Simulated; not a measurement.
**Run report: Y$_{7}$Rh$_{3}$, field-gradient calculation (part 1 of 2)**

Y$_{7}$Rh$_{3}$ (P6₃mc, 20 atoms in the cell), computed with DFT, PBE, plane-wave PAW, default files, scalar-relativistic, no spin polarisation.

The structure derives from a Materials Project entry. Figures and captions count atoms from 1; the log counts them from 0 in places.

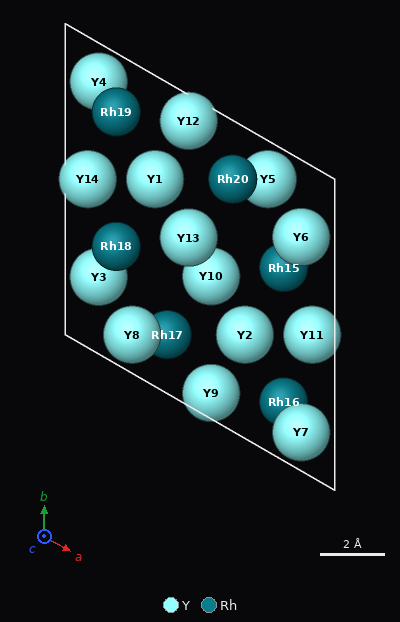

*The structure (spheres-only view of the cell of the calculation, along the c axis; atoms are numbered from 1 in the order of the input).*

### Input
```yaml
crystal:
  lattice:
    - [9.8142228326, 0.0, 0.0]
    - [-4.9071114163, 8.4993662915, 0.0]
    - [0.0, 0.0, 6.2386511504]
  atoms:
    - { symbol: "Y", position: [0.3333333333, 0.6666666667, 0.46163969] }
    - { symbol: "Y", position: [0.6666666667, 0.3333333333, 0.96163969] }
    - { symbol: "Y", position: [0.124082465, 0.24816493, 0.25656006] }
    - { symbol: "Y", position: [0.124082465, 0.875917535, 0.25656006] }
    - { symbol: "Y", position: [0.75183507, 0.875917535, 0.25656006] }
    - { symbol: "Y", position: [0.875917535, 0.75183507, 0.75656006] }
    - { symbol: "Y", position: [0.875917535, 0.124082465, 0.75656006] }
    - { symbol: "Y", position: [0.24816493, 0.124082465, 0.75656006] }
    - { symbol: "Y", position: [0.541656215, 0.08331243, 0.44165287] }
    - { symbol: "Y", position: [0.541656215, 0.458343785, 0.44165287] }
    - { symbol: "Y", position: [0.91668757, 0.458343785, 0.44165287] }
    - { symbol: "Y", position: [0.458343785, 0.91668757, 0.94165287] }
    - { symbol: "Y", position: [0.458343785, 0.541656215, 0.94165287] }
    - { symbol: "Y", position: [0.08331243, 0.541656215, 0.94165287] }
    - { symbol: Rh, position: [0.81069433, 0.62138866, 0.17889969] }
    - { symbol: Rh, position: [0.81069433, 0.18930567, 0.17889969] }
    - { symbol: Rh, position: [0.37861134, 0.18930567, 0.17889969] }
    - { symbol: Rh, position: [0.18930567, 0.37861134, 0.67889969] }
    - { symbol: Rh, position: [0.18930567, 0.81069433, 0.67889969] }
    - { symbol: Rh, position: [0.62138866, 0.81069433, 0.67889969] }
kpoints:
  mp_grid: { grid: [4, 4, 5] }
scf:
  occupations: { method: fermi_dirac, width: 0.05 }
hamiltonian:
  xc: pbe
  pseudopotentials: { kind: paw }
output:
  forces: true
  stress: true
  populations: true
  efg: { contact_densities: true }
```

Run on 2 threads of Arm Neoverse N1, 54 GiB of memory available, shared host.

Launched with:
```bash
dft run input.yaml --threads 2 --pin off --max-ram 5120MiB --backend cpu --events-out ev --progress --plain --runs-dir out
```

### The program's output
```
Y, Rh: output.efg is read without spin–orbit coupling, which moves field gradients at and beside such atoms by some per cent and up to a factor of two; PAW files take it under magnetization.noncollinear and magnetization.spin_orbit
Engine: dft, aarch64-unknown-linux-gnu
Pseudopotentials: kind: paw
Pseudopotential: Y, paw, valence charge 11, recommended cutoff 420 eV (normal), Y.paw
Pseudopotential: Rh, paw, valence charge 17, recommended cutoff 420 eV (normal), Rh.paw
Functional definition: PBE
  parameter kappa = 0.804
  parameter beta = 0.06672455060314922
  exchange = pbe_x(kappa = kappa, mu = beta*pi^2/3)
  correlation = pbe_c(beta = beta)
Crystal: 20 atoms, lattice volume = 520.395 Å³
Basis set: ecut = 420 eV, 10245 PW (Γ), exchange–correlation on 144×144×90 points (8 copies of the dense FFT grid, shifted against one another)
Bands: 154, of which v1, the nominal top of the filled ones, is band 128 counted from 1 (127 counted from 0)
Symmetry: 12 space group operations
Space group: P63mc (ITA 186), of the structure as read, at distance tolerance 8.0e-5 Å
k-points: 12 of 80 (time reversal used)
Non-local potential: Y, projectors of the file, l = 0: 3, l = 1: 2, l = 2: 2, l = 3: 1
Non-local potential: Rh, projectors of the file, l = 0: 3, l = 1: 2, l = 2: 2, l = 3: 1
PAW form: soft (Blöchl's): semilocal exchange-correlation on the pseudo side does not see the compensation charge
PAW one-centre angular grid: Y, 590 points (default); XC on 64 Gauss nodes
PAW one-centre angular grid: Rh, 590 points (default); XC on 64 Gauss nodes
Initial density: superposition of atomic densities (neutral atoms: chi_scale 0, normalization atom), corrected by the library's trained network
Initial wavefunctions: pseudopotential atomic-orbital guess
Functional: x = pbe(κ = 0.804, μ = 0.2195149727645171), c = pbe(β = 0.06672455060314922)
SCF iter   1: F=—  HF=-92310.665554 eV  |F-HF|=—  |Δ(HF+E_count)|=         —  Δρ=3.43e-3  dr2=1.64e-1  ethr=1.77e-3  ⟨swp⟩=6.3  Hψ=6605  notcnv=0
preconditioner: auto → Kerker (q_TF=auto, 2.424 Å⁻¹)  [metal: Δε(μ)=0.023 eV  Ē_g=3.321 eV  σ=0.050 eV  W_gap=0.11  n_scr=124 (ndim 8)  ℏωp=15.9 eV  f_vac=0.000  D(μ)=14.53/eV (n_scr^D=112)]
SCF iter   2: F=—  HF=-92310.677515 eV  |F-HF|=—  |Δ(HF+E_count)|=   1.20e-2  Δρ=1.96e-3  dr2=5.07e-2  ethr=6.41e-5  ⟨swp⟩=1.9  Hψ=2256  notcnv=0  defer=1
SCF iter   3: F=—  HF=-92310.674718 eV  |F-HF|=—  |Δ(HF+E_count)|=   2.80e-3  Δρ=7.29e-4  dr2=4.27e-3  ethr=1.98e-5  ⟨swp⟩=2.0  Hψ=1928  notcnv=0  defer=1
SCF iter   4: F=—  HF=-92310.674455 eV  |F-HF|=—  |Δ(HF+E_count)|=   2.62e-4  Δρ=2.46e-4  dr2=4.38e-4  ethr=1.67e-6  ⟨swp⟩=2.0  Hψ=2242  notcnv=0  defer=1
SCF iter   5: F=—  HF=-92310.674425 eV  |F-HF|=—  |Δ(HF+E_count)|=   3.09e-5  Δρ=6.94e-5  dr2=4.94e-5  ethr=1.71e-7  ⟨swp⟩=2.0  Hψ=2385  notcnv=0  defer=1
SCF iter   6: F=—  HF=-92310.673911 eV  |F-HF|=—  |Δ(HF+E_count)|=   5.13e-4  Δρ=1.60e-5  dr2=2.00e-6  ethr=1.93e-8  ⟨swp⟩=2.2  Hψ=2351  notcnv=0  defer=1
SCF iter   7: F=—  HF=-92310.673911 eV  |F-HF|=—  |Δ(HF+E_count)|=   4.94e-8  Δρ=5.07e-6  dr2=1.22e-7  ethr=7.81e-10  ⟨swp⟩=2.2  Hψ=2412  notcnv=0  defer=1
SCF iter   8: F=-92310.673911 eV  HF=-92310.673912 eV  |F-HF|=8.53e-9  |Δ(HF+E_count)|=   3.96e-9  Δρ=2.71e-6  dr2=1.92e-8  ethr=3.91e-11  ⟨swp⟩=7.9  Hψ=5547  notcnv=0
SCF 1 converged in 8 iterations: F = -92310.673911 eV  dr2 = 1.92e-8
  greatest PAW one-centre occupation: 1.000 electrons in one spin orbital (limit 2), on the Rh atom at site 19 (counted from 0), in its partial waves of l = 0
SCF converged after 8 iterations
Free energy (F): -92310.673911 eV
Harris-Foulkes:  -92310.673912 eV  (|F-HF|=8.53e-9)
Internal energy: -92310.542436 eV  (E = F + TS)
E sigma→0 (E₀):  -92310.608174 eV
Entropy (-TS):   -0.131476 eV (-6.574 meV/atom)
Fermi energy:    11.928628 eV
--- Per-component energies (eV) ---
  E_band       = -2852.368560
  E_kinetic    = 7721.675288
  E_local      = -24156.489942  (includes V_loc(G=0)·N_el)
  E_nonlocal   = 2846.095645
  E_hartree    = 8792.499497
  E_xc         = -3760.602120
  E_vxc        = -4461.253925  (∫ρ·V_xc dr)
  E_paw        = -61084.895125  (= ΣΔE_a)
  E_vpaw       = -2387.408339  (= ΣTr[D̂ρ^β])
  E_aug_tail   = 0.005386  (compensation charges beyond the density's cutoff)
  E_ewald      = -22668.831065
  E_smearing   = -0.131476  (= −TS)
  E_closure    = 0.000000  (closes the sum)
  Σ components = -92310.673911   (vs F -92310.673911, Δ=0.00e0)
--- Forces (eV/Å), atoms counted from 1 ---
  atom   1  Y      0.00000000    -0.00000000    -0.10887457
  atom   2  Y     -0.00000000     0.00000000    -0.10887457
  atom   3  Y      0.00000000     0.00007563    -0.03647435
  atom   4  Y      0.00006550    -0.00003782    -0.03647435
  atom   5  Y     -0.00006550    -0.00003782    -0.03647435
  atom   6  Y      0.00000000    -0.00007563    -0.03647435
  atom   7  Y     -0.00006550     0.00003782    -0.03647435
  atom   8  Y      0.00006550     0.00003782    -0.03647435
  atom   9  Y     -0.00000000    -0.01074467     0.04123140
  atom  10  Y     -0.00930516     0.00537233     0.04123140
  atom  11  Y      0.00930516     0.00537233     0.04123140
  atom  12  Y     -0.00000000     0.01074467     0.04123140
  atom  13  Y      0.00930516    -0.00537233     0.04123140
  atom  14  Y     -0.00930516    -0.00537233     0.04123140
  atom  15  Rh     0.00000000    -0.01218558     0.03154855
  atom  16  Rh    -0.01055302     0.00609279     0.03154855
  atom  17  Rh     0.01055302     0.00609279     0.03154855
  atom  18  Rh     0.00000000     0.01218558     0.03154855
  atom  19  Rh     0.01055302    -0.00609279     0.03154855
  atom  20  Rh    -0.01055302    -0.00609279     0.03154855
  max |Σ_I F_I| component: 8.44e-5 eV/Å
--- Stress (GPa, compression-positive) ---
        0.315158       0.000000      -0.000000
       -0.000000       0.315158       0.000000
        0.000000      -0.000000       0.212115
  P = ⅓ Tr σ = 0.2808 GPa (2.808 kbar)
--- PAW observables at the nuclei: V_zz in 10²¹ V/m², potentials from the cell's mean, atoms counted from 1 ---
  atom   1  Y  V_zz =    -0.814432   η = 0.0000   by run symmetry: allowed
            electrostatic potential = -5717.428585 V   contact ρ = 443910.682984 e/Å³
  atom   2  Y  V_zz =    -0.814432   η = 0.0000   by run symmetry: allowed
            electrostatic potential = -5717.428585 V   contact ρ = 443910.682984 e/Å³
  atom   3  Y  V_zz =    +6.026988   η = 0.8113   by run symmetry: allowed
            electrostatic potential = -5717.110326 V   contact ρ = 443909.737124 e/Å³
  atom   4  Y  V_zz =    +6.026988   η = 0.8113   by run symmetry: allowed
            electrostatic potential = -5717.110326 V   contact ρ = 443909.737123 e/Å³
  atom   5  Y  V_zz =    +6.026988   η = 0.8113   by run symmetry: allowed
            electrostatic potential = -5717.110326 V   contact ρ = 443909.737123 e/Å³
  atom   6  Y  V_zz =    +6.026988   η = 0.8113   by run symmetry: allowed
            electrostatic potential = -5717.110326 V   contact ρ = 443909.737124 e/Å³
  atom   7  Y  V_zz =    +6.026988   η = 0.8113   by run symmetry: allowed
            electrostatic potential = -5717.110326 V   contact ρ = 443909.737123 e/Å³
  atom   8  Y  V_zz =    +6.026988   η = 0.8113   by run symmetry: allowed
            electrostatic potential = -5717.110326 V   contact ρ = 443909.737123 e/Å³
  atom   9  Y  V_zz =    +5.445109   η = 0.6929   by run symmetry: allowed
            electrostatic potential = -5717.162244 V   contact ρ = 443910.517632 e/Å³
  atom  10  Y  V_zz =    +5.445109   η = 0.6929   by run symmetry: allowed
            electrostatic potential = -5717.162244 V   contact ρ = 443910.517631 e/Å³
  atom  11  Y  V_zz =    +5.445109   η = 0.6929   by run symmetry: allowed
            electrostatic potential = -5717.162244 V   contact ρ = 443910.517631 e/Å³
  atom  12  Y  V_zz =    +5.445109   η = 0.6929   by run symmetry: allowed
            electrostatic potential = -5717.162244 V   contact ρ = 443910.517632 e/Å³
  atom  13  Y  V_zz =    +5.445109   η = 0.6929   by run symmetry: allowed
            electrostatic potential = -5717.162244 V   contact ρ = 443910.517631 e/Å³
  atom  14  Y  V_zz =    +5.445109   η = 0.6929   by run symmetry: allowed
            electrostatic potential = -5717.162244 V   contact ρ = 443910.517631 e/Å³
  atom  15  Rh V_zz =    +7.187890   η = 0.2285   by run symmetry: allowed
            electrostatic potential = -7019.239928 V   contact ρ = 789918.222280 e/Å³
  atom  16  Rh V_zz =    +7.187890   η = 0.2285   by run symmetry: allowed
            electrostatic potential = -7019.239928 V   contact ρ = 789918.222290 e/Å³
  atom  17  Rh V_zz =    +7.187890   η = 0.2285   by run symmetry: allowed
            electrostatic potential = -7019.239928 V   contact ρ = 789918.222290 e/Å³
  atom  18  Rh V_zz =    +7.187890   η = 0.2285   by run symmetry: allowed
            electrostatic potential = -7019.239928 V   contact ρ = 789918.222280 e/Å³
  atom  19  Rh V_zz =    +7.187890   η = 0.2285   by run symmetry: allowed
            electrostatic potential = -7019.239928 V   contact ρ = 789918.222290 e/Å³
  atom  20  Rh V_zz =    +7.187890   η = 0.2285   by run symmetry: allowed
            electrostatic potential = -7019.239928 V   contact ρ = 789918.222290 e/Å³
--- Band table (eV; the first three rows and the last of 12) ---
```

Timing: the run behind this (20 atoms in its input) took 2.4 min of wall time on 2 threads of Arm Neoverse N1. The machine was shared, and the program was a development build.
